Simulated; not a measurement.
## A point defect in GaAs: an electron-density study

Supercell: a = 9.55 Å, b = 9.55 Å, c = 13.67 Å, α = 109.40°, β = 109.40°, γ = 92.81°.

Method: DFT PBE, scalar-relativistic, plane waves, PAW.

Core electrons are frozen (PAW), so the maps are meaningful between the atoms, not at the nuclei.

Part 1: The defect

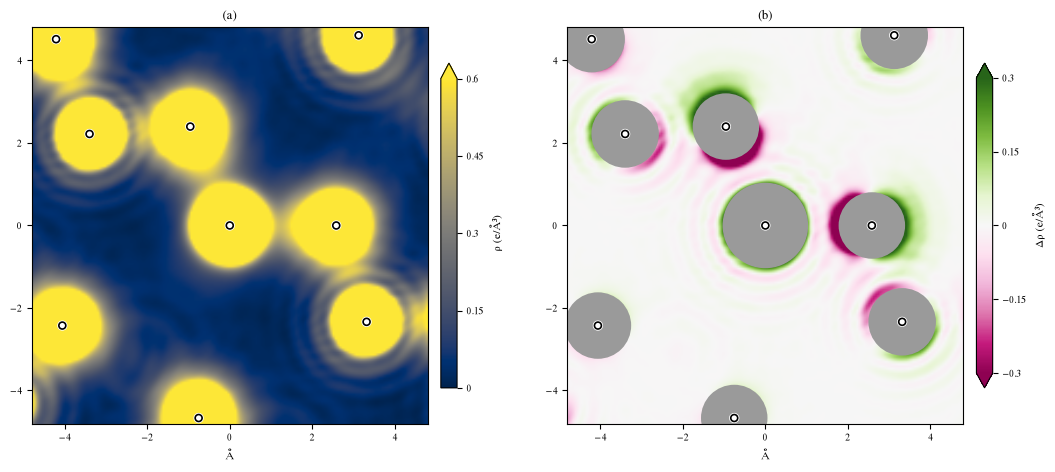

A point defect in GaAs, in a 48-site supercell (relaxed): (a) valence pseudo-density and (b) its difference from the perfect crystal, on a plane through the defect site (centre) and two of its neighbours; periodic copies of the defect may show near the edges. Circles mark nuclei; grey discs cover the cores in (b).

Host space group P6_3mc; k mesh 2×2×2, Gaussian smearing of 0.05 eV; spin-polarised. The host cell comes from a database of computed structures, not from a measurement. The defect started at one place with small seeded moments; other sites and spin states weren't tried.

> Which defect is it: Zr on a gallium site, an arsenic vacancy or interstitial Li?

Zr on a gallium site: the site holds an atom whose density differs from that of its host twins. Counted by group (filled d shells left out), the cell holds 1 valence electron more than the perfect one.

Part 2: Spin

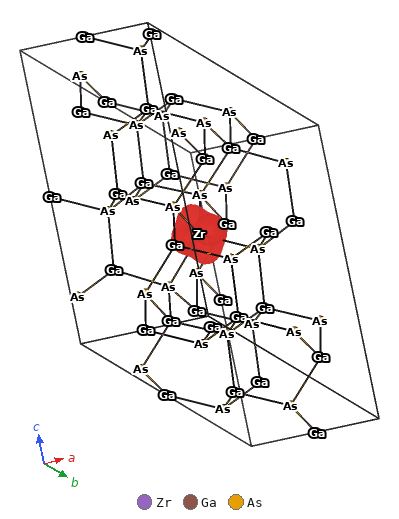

Zr on a gallium site in GaAs (48-site supercell, relaxed). Spin density (up less down): red surfaces at +0.02, none at −0.02 e/Å³, in the supercell (defect at the centre) seen at an oblique angle.

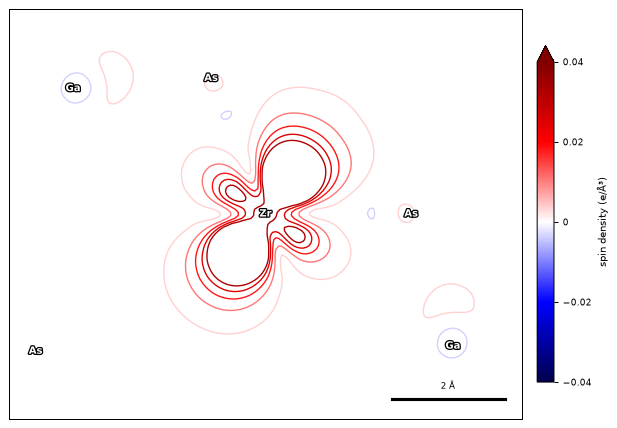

Also shown: a map on a plane through the defect site (centre) and two of its neighbours; periodic copies of the defect may show near the edges.

> How large is the moment, and where does it sit?

The supercell carries 0.6 μB, not a whole number, so levels are partly filled under the smearing.
- The unpaired spin is localised: about 75 % of it stands above the even share that like atoms far from the site hold, and about 65 % lies on the five atoms within 2.6 Å of the site, out of 48. The largest shares are on the Zr atom at the site (45 %).
- Shares are sums over atomic cells sized by the Bader volumes, so neighbours' cells catch the tails of the central atom's orbitals, and their own moments can be near zero or opposite.
- The cell has no gap at its Fermi level, so the moment rests on partly filled levels; PBE's spreading of carriers and the small cell can cause this, and an isolated defect may keep a whole moment.

Part 3: States near the Fermi level

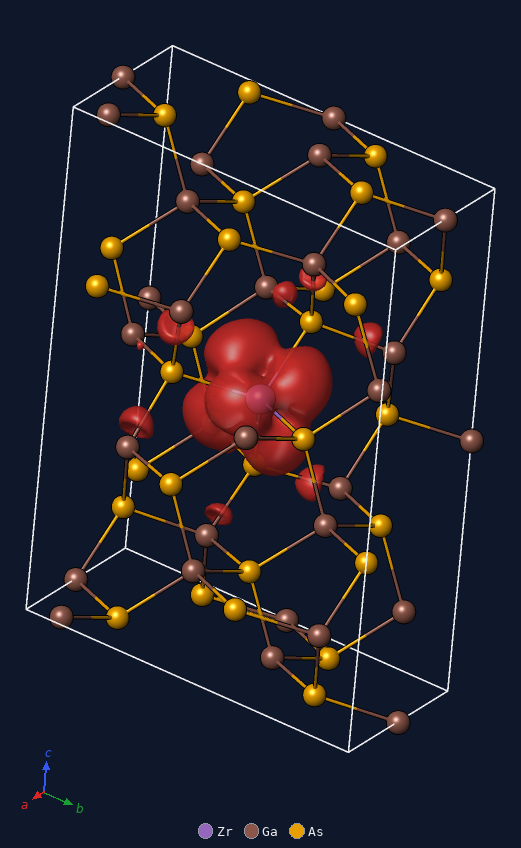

Zr on a gallium site in GaAs (48-site supercell, relaxed). Density of the Kohn–Sham states between −0.25 and +0.25 eV from the Fermi level, scaled to one electron: red surface at 0.004 1/Å³, in the supercell (defect at the centre) seen slightly off an axis.

> Describe this state.

The summed density of these states is partly localised: about 55 % of it stands above the even share that like atoms far from the site hold, and about 50 % lies on the five atoms within 2.6 Å of the site, out of 48. The largest shares are on the Zr atom at the site (30 %) and three As atoms 2.6 Å from the site (15 % together).
Shares are sums over atomic cells sized by the Bader volumes.
The cell has no gap at its Fermi level, and in so small a cell a shallow state also piles up near the site, so this doesn't show a bound level.
Projected on a minimal set of atomic orbitals, a measure other than the cells, its character is Zr 4d (50 %), Ga 4s (15 %) and Ga 4p (15 %).
The window holds 3.2 one-electron states a cell.
The perfect supercell's gap on this k mesh is 0.5 eV (semilocal functionals narrow gaps, and a coarse mesh can miss the band edges).

Part 4: Changing the charge

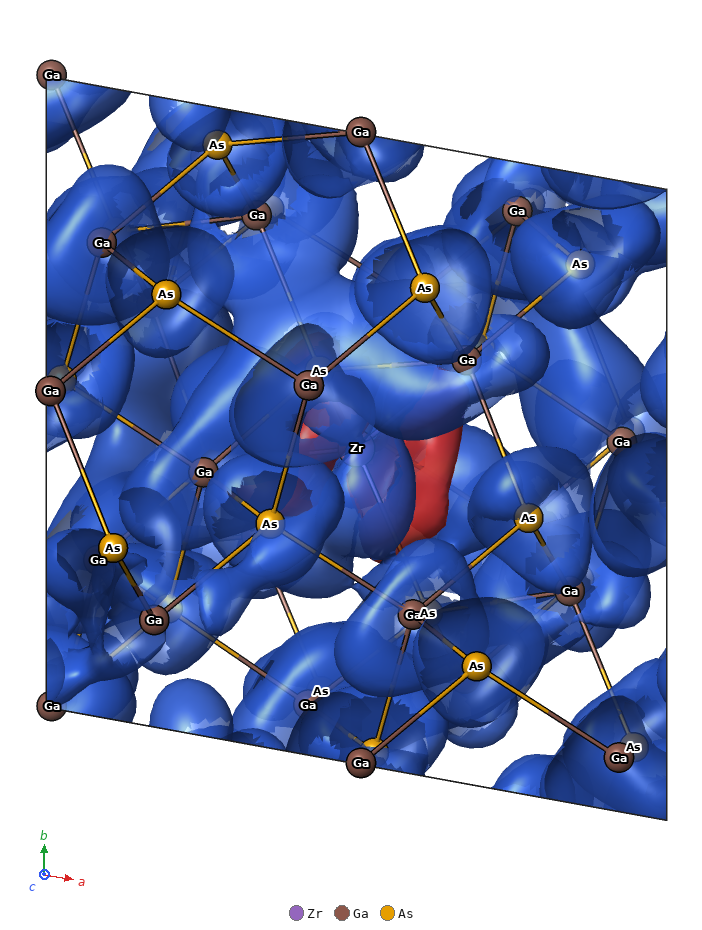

*Zr on a gallium site in GaAs (48-site supercell, charge +1 at the neutral defect's positions). Change of density from the neutral defect, for each electron removed, positive where density is lost: blue surfaces at +0.0015 and red ones at −0.0015 1/Å³, in the supercell (defect at the centre) seen along the c axis (the regions close to the nuclei are left out). Cores are masked to 1.0 Å (Zr), 0.8 Å (Ga) and 0.8 Å (As).*

Host space group P6_3mc; k mesh 2×2×2, Gaussian smearing of 0.05 eV; spin-polarised; the charge is compensated by a uniform background, with no correction for the cell's size. The host cell comes from a database of computed structures, not from a measurement. The defect started at one place with small seeded moments; other sites and spin states weren't tried.

> Does the defect hold the charge?

The map is the change of the whole density, so it holds the host's screening as well as the carrier: about 10 % of it stands above the even share that like atoms far from the site hold, and about 20 % lies on the five atoms within 2.6 Å of the site, out of 48. The largest shares are on the Zr atom at the site (under 10 %). Shares are sums over atomic cells sized by the Bader volumes. The moment goes from 0.6 to 0.0 μB; a value that isn't whole means levels partly filled under the smearing. The neutral cell has no gap at its Fermi level: its highest electrons sit in a partly filled band, so moments needn't be whole; PBE's narrow gaps, its spreading of carriers and the small cell can add to this.

Timing: 5 timed runs behind this (inputs of 48 atoms) needed 8.2 s to 2.8 min of wall time each (median 1.7 min), on 8 threads of AMD EPYC 9R45 (Zen 5). Launch command: `dft run input.yaml --threads 8 --pin off --max-ram 16384MiB --backend cpu --events-out ev --progress --plain --runs-dir out`. The machines were shared with other jobs. The program was a development build.
